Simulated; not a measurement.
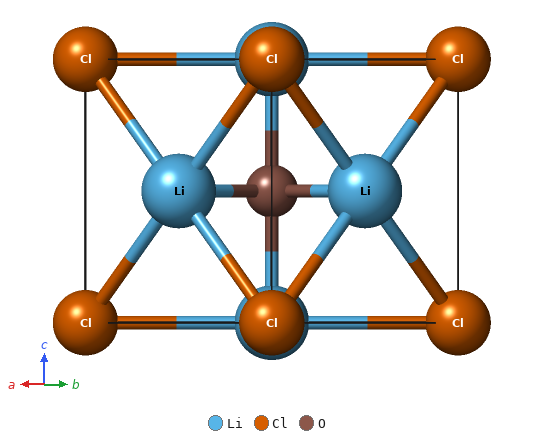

Ball-and-stick representation of a periodic structure, projected along [110]. One conventional unit cell is framed, with atoms on its boundary repeated.

Edges and angles: a = 3.908 Å, b = 3.908 Å, c = 3.908 Å, α = 90.00°, β = 90.00°, γ = 90.00°.

The bonds drawn are Cl–Li up to 2.99 Å, Li–O up to 2.46 Å (cut-off distances).

The composition is Li3ClO.

Q: Describe the environment of the O atoms.

A: Six Li in an octahedral arrangement at about 2.0 Å.

Q: How do the bonded atoms link up through the crystal?

A: The bonds build a three-dimensional framework.

Origin of the cell: a structure listed in the Materials Project. Earlier steps of the study may have refined or changed the cell and positions. It went into a calculation with the program.

At this level of theory the cell isn't at rest (stretched, at -5 GPa), so its distances can differ from those at equilibrium, the more so the softer the solid.

Timing: the LDA single point behind this (5 atoms in its input) took 1.1 s of wall time on one thread (processor not recorded). The program was a development build.
